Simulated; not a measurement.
# Energy of MgTe along an even scaling of the cell

System: MgTe (P6₃mc, 4 atoms in the cell).
Method: Kohn-Sham DFT of a periodic cell, PBEsol, built-in PAW, no spin polarisation.

The 6 runs differ only in the geometry, by an even scaling of the cell at fixed fractional positions. The structure derives from an entry of the Crystallography Open Database.

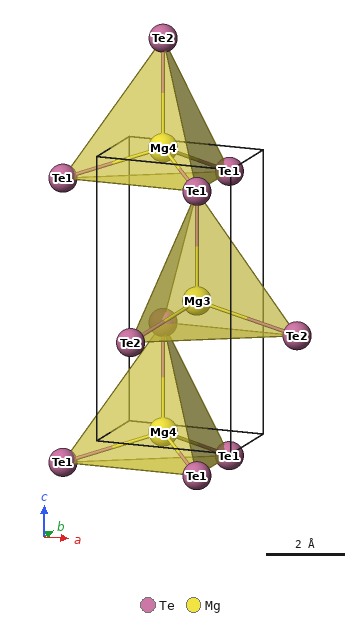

Figure 1. The structure of run 4 (polyhedral view of the cell of the calculation, seen slightly off an axis; polyhedra are completed across the faces of the cell; atoms are numbered from 1 in the order of the input).

### Input of run 4
```yaml
crystal:
  lattice:
    - [4.5499346472, 0.0, 0.0]
    - [-2.2749673236, 3.94035899, 0.0]
    - [0.0, 0.0, 7.3785444611]
  atoms:
    - { symbol: Te, position: [0.6666666667, 0.3333333333, 0.885] }
    - { symbol: Te, position: [0.3333333333, 0.6666666667, 0.385] }
    - { symbol: Mg, position: [0.6666666667, 0.3333333333, 0.5] }
    - { symbol: Mg, position: [0.3333333333, 0.6666666667, 0.0] }
hamiltonian:
  xc: pbesol
  pseudopotentials: { kind: paw }
kpoints:
  mp_grid: { grid: [7, 7, 4] }
scf:
  occupations: { method: fermi_dirac, width: 0.05 }
output:
  forces: true
  stress: true
  eigenvalues: true
```

Command:
```bash
dft run input.yaml --threads 2 --pin off --max-ram 5632MiB --backend cpu --events-out ev --progress --plain --runs-dir out
```

Lattice vectors (Å) and fractional positions of run 4:
```
   4.549935    0.000000    0.000000
  -2.274967    3.940359    0.000000
   0.000000    0.000000    7.378544
Te  0.666667  0.333333  0.885000
Te  0.333333  0.666667  0.385000
Mg  0.666667  0.333333  0.500000
Mg  0.333333  0.666667  0.000000
```

Run 3 differs from it as follows:
```diff
-    - [4.5499346472, 0.0, 0.0]
-    - [-2.2749673236, 3.94035899, 0.0]
-    - [0.0, 0.0, 7.3785444611]
+    - [4.52, 0.0, 0.0]
+    - [-2.26, 3.9144348251, 0.0]
+    - [0.0, 0.0, 7.33]
```

### Results, with one run withheld

```tsv
run	volume per atom (Å³)	free energy per atom, from the lowest run given (meV)	pressure (GPa)	gap on the mesh (eV)
1	30.477	33.58	4.01	2.72
2	31.774	9.49	2.01	2.52
3	32.423	?	?	?
4	33.071	0.07	0.37	2.34
5	33.720	0.00	−0.33	2.26
6	34.368	2.63	−0.96	2.18
```

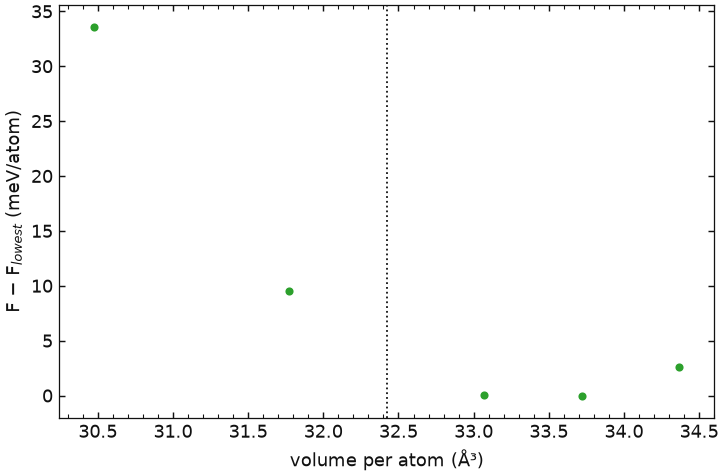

Figure 2. Free energy per atom of the runs given; the dotted line marks run 3.

What should run 3 give?

A cubic polynomial in V^(−2/3) (the Birch–Murnaghan form), fitted to the 5 runs given, misses them by under 0.01 meV per atom. With x = V^(−2/3) − 0.09793 Å⁻², it reads F = 1.8018 + 2783.4 x + 9.1366e+05 x² + 8.1958e+05 x³ (meV per atom). At run 3 it gives 3.12 meV per atom, and the run itself gives 3.13. The slope of the fit gives a pressure −dF/dV of 1.15 GPa there, and the run prints 1.15 GPa. The fit has its minimum at 33.409 Å³ per atom, where V d²F/dV² gives 36 GPa. Cell shape and fractional positions are held, so this is the stiffness under even scaling; the relaxed bulk modulus wasn't computed. The gap on the mesh goes, without turning, from 2.72 eV in run 1 to 2.18 eV in run 6; run 3 has 2.43 eV. These are gaps of this functional on this mesh, which can miss the band edges; they aren't the measured gap.

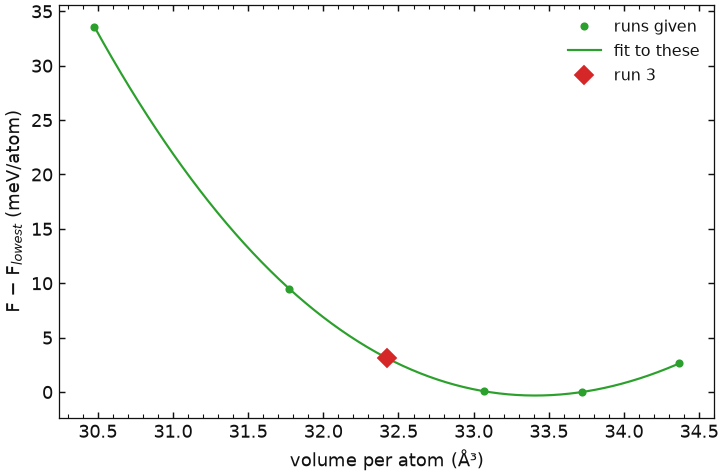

Figure 3. The fit and the withheld run.

### Output, shortened to warnings, some set-up lines, iterations and results (run 3)
```
Basis set: ecut = 420 eV, 2539 PW (Γ), exchange–correlation on 64×64×100 points (8 copies of the dense FFT grid, shifted against one another)
Symmetry: 12 space group operations
k-points: 24 of 196 (time reversal used)
Initial density: superposition of atomic densities (neutral atoms: chi_scale 0, normalization atom), corrected by the library's trained network
[...]
SCF iter   1: F=—  HF=-17630.411658 eV  |F-HF|=—  |Δ(HF+E_count)|=         —  Δρ=2.12e-3  dr2=6.77e-3  ethr=1.77e-3  ⟨swp⟩=7.5  Hψ=3672  notcnv=0
SCF iter   2: F=—  HF=-17630.407762 eV  |F-HF|=—  |Δ(HF+E_count)|=   3.90e-3  Δρ=1.12e-3  dr2=2.23e-3  ethr=1.30e-5  ⟨swp⟩=2.5  Hψ=1492  notcnv=0  defer=4
SCF iter   3: F=—  HF=-17630.407640 eV  |F-HF|=—  |Δ(HF+E_count)|=   1.21e-4  Δρ=2.69e-4  dr2=1.18e-4  ethr=4.29e-6  ⟨swp⟩=2.5  Hψ=1330  notcnv=0  defer=2
SCF iter   4: F=—  HF=-17630.407664 eV  |F-HF|=—  |Δ(HF+E_count)|=   2.37e-5  Δρ=1.16e-4  dr2=3.43e-5  ethr=2.27e-7  ⟨swp⟩=2.0  Hψ=1307  notcnv=0  defer=2
SCF iter   5: F=—  HF=-17630.407674 eV  |F-HF|=—  |Δ(HF+E_count)|=   1.04e-5  Δρ=3.64e-5  dr2=3.33e-6  ethr=6.59e-8  ⟨swp⟩=2.0  Hψ=1161  notcnv=0  defer=2
SCF iter   6: F=—  HF=-17630.407677 eV  |F-HF|=—  |Δ(HF+E_count)|=   2.30e-6  Δρ=1.02e-5  dr2=2.19e-7  ethr=6.40e-9  ⟨swp⟩=2.0  Hψ=1353  notcnv=0  defer=2
SCF iter   7: F=-17630.407677 eV  HF=-17630.407677 eV  |F-HF|=2.13e-8  |Δ(HF+E_count)|=   3.66e-7  Δρ=1.87e-6  dr2=8.27e-9  ethr=1.92e-10  ⟨swp⟩=8.5  Hψ=3075  notcnv=0
SCF 1 converged in 7 iterations: F = -17630.407677 eV  dr2 = 8.27e-9
SCF converged after 7 iterations
Free energy (F): -17630.407677 eV
Harris-Foulkes:  -17630.407677 eV  (|F-HF|=2.13e-8)
Internal energy: -17630.407677 eV  (E = F + TS)
E sigma→0 (E₀):  -17630.407677 eV
Fermi energy:    5.951758 eV
--- Per-component energies (eV) ---
  E_band       = -1317.743408
  E_kinetic    = 514.812529
  E_local      = -6546.002563  (includes V_loc(G=0)·N_el)
  E_nonlocal   = -421.913717
  E_hartree    = 3118.036591
  E_xc         = -304.631941
  E_vxc        = -283.548746  (∫ρ·V_xc dr)
  E_paw        = -9733.669467  (= ΣΔE_a)
  E_vpaw       = -817.165978  (= ΣTr[D̂ρ^β])
  E_aug_tail   = -0.000400  (compensation charges beyond the density's cutoff)
  E_ewald      = -4257.906065
  E_core_change = 0.867355  (= ΣΔE_core)
  E_smearing   = -0.000000  (= −TS)
  E_closure    = -0.000000  (closes the sum)
  Σ components = -17630.407677   (vs F -17630.407677, Δ=0.00e0)
--- Forces (eV/Å), atoms counted from 1 ---
  atom   1  Te     0.00000000    -0.00000000    -0.22497030
  atom   2  Te     0.00000000    -0.00000000    -0.22497030
  atom   3  Mg     0.00000000     0.00000000     0.22498848
  atom   4  Mg     0.00000000    -0.00000000     0.22498848
  max |Σ_I F_I| component: 3.64e-5 eV/Å
--- Stress (GPa, compression-positive) ---
        1.604389       0.000000       0.000000
        0.000000       1.604389      -0.000000
       -0.000000      -0.000000       0.242954
  P = ⅓ Tr σ = 1.1506 GPa (11.506 kbar)
```
